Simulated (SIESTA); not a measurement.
## Energy of CdS along an even scaling of the cell

System: CdS (4 atoms in the cell).
Method: Kohn-Sham DFT of a periodic cell, PBE, spin-orbit coupling, PseudoDojo 0.4 standard, converted to PSML (SIESTA 5.4.2).

The 7 runs differ only in the geometry, by an even scaling of the cell at fixed fractional positions. The structure derives from an entry of the Crystallography Open Database.

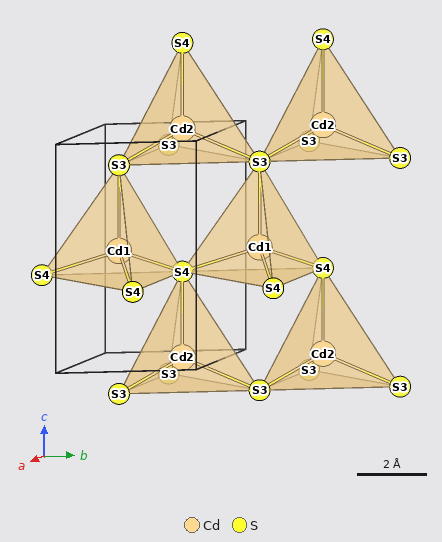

Figure 1. The structure of run 4 (polyhedral view of the cell of the calculation, repeated 1 × 2 × 1, seen slightly off an axis; polyhedra are completed across the faces of the cell; atoms are numbered from 1 in the order of the input).

## Input of run 4
```
SystemName                      Greenockite
SystemLabel                     CdS
NumberOfSpecies                 2
NumberOfAtoms                   4
%block ChemicalSpeciesLabel
  1  48 Cd
  2  16 S
%endblock ChemicalSpeciesLabel

LatticeConstant                 1.0 Ang
%block LatticeVectors
     4.1500000000     0.0000000000     0.0000000000
    -2.0750000000     3.5940054257     0.0000000000
     0.0000000000     0.0000000000     6.7370000000
%endblock LatticeVectors
AtomicCoordinatesFormat         Fractional
%block AtomicCoordinatesAndAtomicSpecies
     0.6666666667     0.3333333333     0.5000000000  1  Cd
     0.3333333333     0.6666666667     0.0000000000  1  Cd
     0.6666666667     0.3333333333     0.8750000000  2  S
     0.3333333333     0.6666666667     0.3750000000  2  S
%endblock AtomicCoordinatesAndAtomicSpecies

%block kgrid.MonkhorstPack
    5   0   0  0.0
    0   5   0  0.0
    0   0   3  0.0
%endblock kgrid.MonkhorstPack
XC.Functional                   GGA
XC.Authors                      PBE
PAO.BasisSize                   DZP
PAO.EnergyShift                 0.002 Ry
Mesh.Cutoff                     800 Ry
Spin                            spin-orbit
%block DM.InitSpin
    1   0.000     0.00     0.00
    2   0.000     0.00     0.00
    3   0.000     0.00     0.00
    4   0.000     0.00     0.00
%endblock DM.InitSpin
WriteOrbMom                     true
OccupationFunction              FD
ElectronicTemperature           0.05 eV
MaxSCFIterations                120
SCF.MustConverge                false
SCF.Mixer.Method                Pulay
SCF.Mixer.Weight                0.25
SCF.Mixer.History               8
SCF.DM.Tolerance                5.0e-05
SCF.H.Tolerance                 1.0e-03 eV
WriteForces                     true
Charge.Mulliken                 end
```

Command:
```bash
siesta CdS.fdf > CdS.out 2>&1
```

Run 5 differs from it as follows:
```diff
-     4.1500000000     0.0000000000     0.0000000000
-    -2.0750000000     3.5940054257     0.0000000000
-     0.0000000000     0.0000000000     6.7370000000
+     4.1774842447     0.0000000000     0.0000000000
+    -2.0887421223     3.6178074798     0.0000000000
+     0.0000000000     0.0000000000     6.7816171943
```

## Results, with one run withheld

```csv
run,volume per atom (Å³),"free energy per atom, from the lowest run given (meV)",pressure (GPa),gap on the mesh (eV)
1,23.614,52.58,7.19,1.57
2,24.116,32.75,5.50,1.52
3,24.618,18.05,3.89,1.46
4,25.121,8.08,2.52,1.40
5,25.623,?,?,?
6,26.126,0.00,0.12,1.29
7,26.628,1.21,−0.88,1.23
```

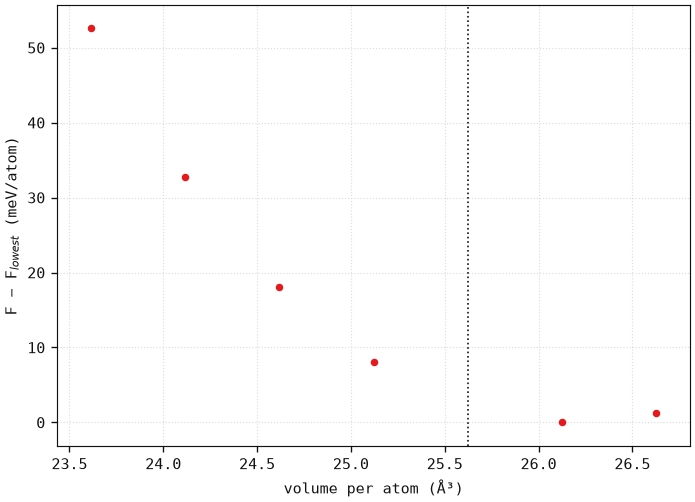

Figure 2. Free energy per atom of the runs given; the dotted line marks run 5.

Estimate the energy of run 5 from the others.

A cubic polynomial in V^(−2/3) (the Birch–Murnaghan form), fitted to the 6 runs given, misses them by at most 0.04 meV per atom. With x = V^(−2/3) − 0.11696 Å⁻², it reads F = 10.057 + 5668.8 x + 8.0719e+05 x² + 2.482e+06 x³ (meV per atom). At run 5 it gives 2.18 meV per atom, and the run itself gives 2.14. The slope of the fit gives a pressure −dF/dV of 1.26 GPa there, and the run prints 1.28 GPa. The fit has its minimum at 26.190 Å³ per atom, where V d²F/dV² gives 54.6 GPa. Cell shape and fractional positions are held, so this is the stiffness under even scaling; the relaxed bulk modulus wasn't computed. The gap on the mesh goes, without turning, from 1.57 eV in run 1 to 1.23 eV in run 7; run 5 has 1.34 eV. These are gaps of this functional on this mesh, which can miss the band edges; they aren't the measured gap.

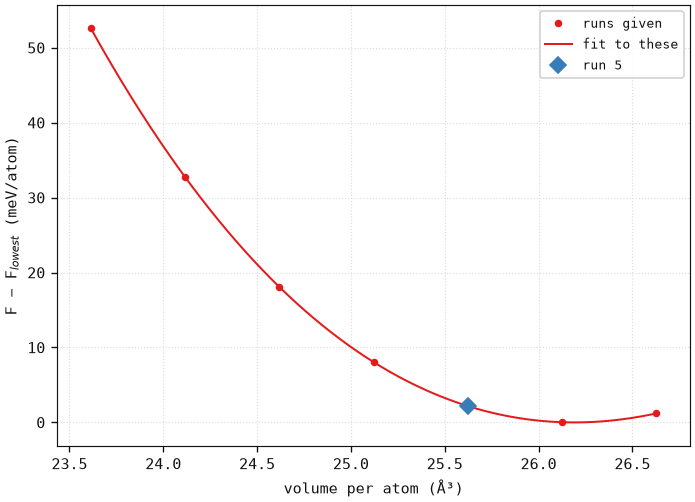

Figure 3. The fit and the withheld run.

## Some lines of the output (run 5)
```
[...]
outcell: Cell volume (Ang**3)        :    102.4928
stepf: Fermi-Dirac step function
siesta: Etot    =    -10138.549341
siesta: FreeEng =    -10138.549341
        iscf     Eharris(eV)        E_KS(eV)     FreeEng(eV)     dDmax    Ef(eV) dHmax(eV)
siesta: E_KS(eV) =           -10141.8244
siesta: E_KS - E_eggbox =    -10141.8244
siesta: Etot    =    -10141.824357
siesta: FreeEng =    -10141.824357
siesta:         Fermi =      -4.509791
siesta: Cell volume =        102.492844 Ang**3
    Orbital volume contribution        =           3.338378 eV
```

Notes on the run: initDM: WARNING: atom 1 has a closed-shell and cannot be polarized; initDM: WARNING: atom 2 has a closed-shell and cannot be polarized. Points of doubt noted for this run: mulliken charges of long orbitals. With a small basis of atomic orbitals these values can differ much from converged plane-wave results.

Cost: 7 timed runs behind this (PBE single point with spin-orbit coupling; inputs of 4 atoms) took 77 s to 1.8 min of wall time each (median 84 s), on one thread of Intel Xeon Platinum 8488C (Sapphire Rapids). The hosts were shared with other jobs.
